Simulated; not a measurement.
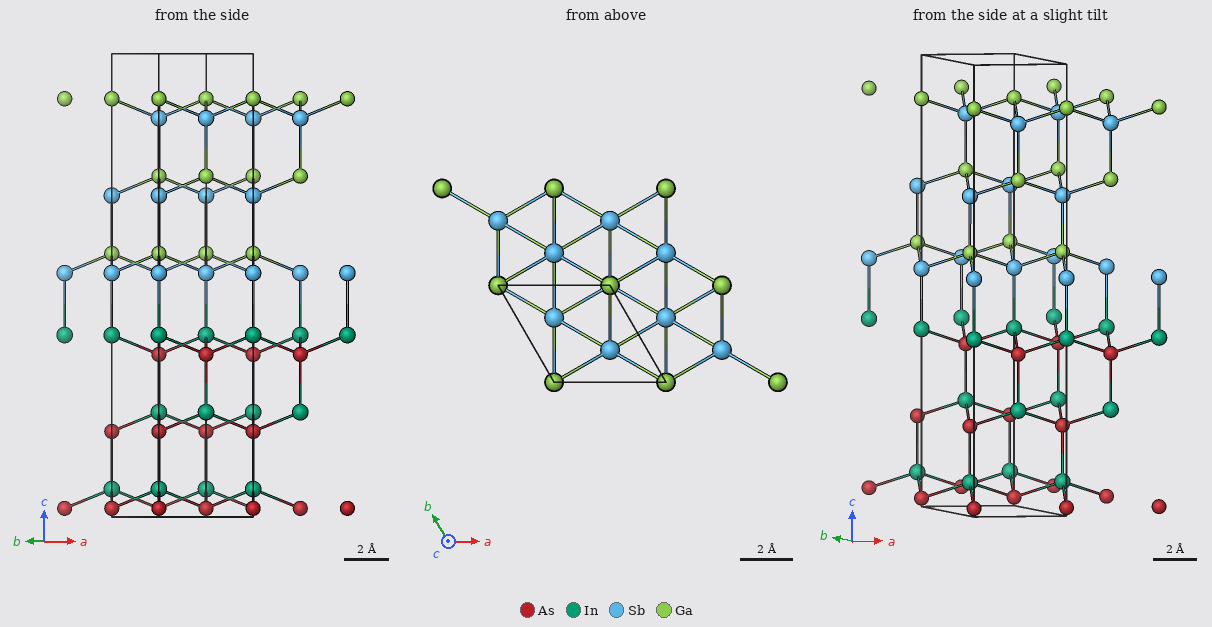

A ball-and-stick picture of a periodic stack of two materials, seen from the side, from above and from the side at a slight tilt; the box is the simulation cell in a reduced setting, and 2×2 cells are drawn in the plane (a layer on the cell's face shows at both ends).

Question: What does the stack consist of?

Answer: InAs (1 1 1) (F-43m, 6 atoms) and GaSb (1 1 1) (F-43m, 6 atoms).

Question: Give the in-plane cell and the period of the stack.

Answer: The in-plane vectors are 4.37 and 4.37 Å long, those of InAs, to which GaSb is strained; the stack repeats after 21.5 Å.

The atoms and the stacking vector were relaxed with DFT PBE, scalar-relativistic, plane waves, PAW, the in-plane cell held. The two parents, named as they started, are listed structures, not always the stable forms, and thin layers can change their stacking on relaxation.

Timing: the PBE cell relaxation behind this (12 atoms in its input) took 24 min on one thread of virtual AMD Turin (Zen 5), with a peak memory of 1.6 GiB. The host was shared with other jobs. The program was a development build.
